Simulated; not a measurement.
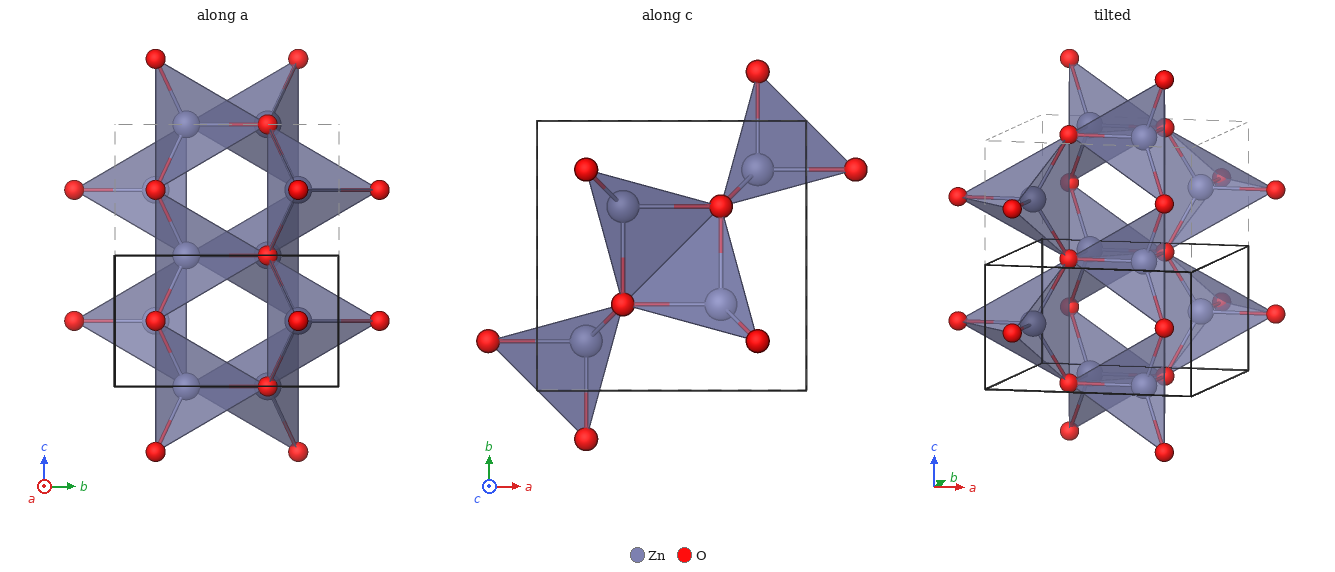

Structure drawing (polyhedral), viewed along the a axis, along the c axis and slightly off an axis. The conventional unit cell (solid box) is repeated to 1×1×2 cells. Some neighbours outside the box are added. Cell: a = 5.607 Å, b = 5.607 Å, c = 3.280 Å, α = 90.00°, β = 90.00°, γ = 90.00°.

Caption:

The structure is one of ZnO. Space group: P4_2/mnm (No. 136). Lattice: primitive tetragonal. With Z = 4, the cell contains 4 Zn, 4 O. The polyhedra are ZnO4 tetrahedra; they share corners and edges. Zn is coordinated by four O in a distorted tetrahedral arrangement at about 2.0 Å. O is surrounded by four Zn in a distorted tetrahedral arrangement at about 2.0 Å. The bonds build a three-dimensional framework.

The initial geometry was a structure listed in the Materials Project. This is the structure after a relaxation with the program, DFT PBE, scalar-relativistic, plane waves, PAW.

The PBE cell relaxation behind this (8 atoms in its input) took 2.3 min of wall time on 2 threads of Intel Xeon at 2.7 GHz, with a peak memory of 0.5 GiB. The host was shared, so the time is rough. The program was a development build.
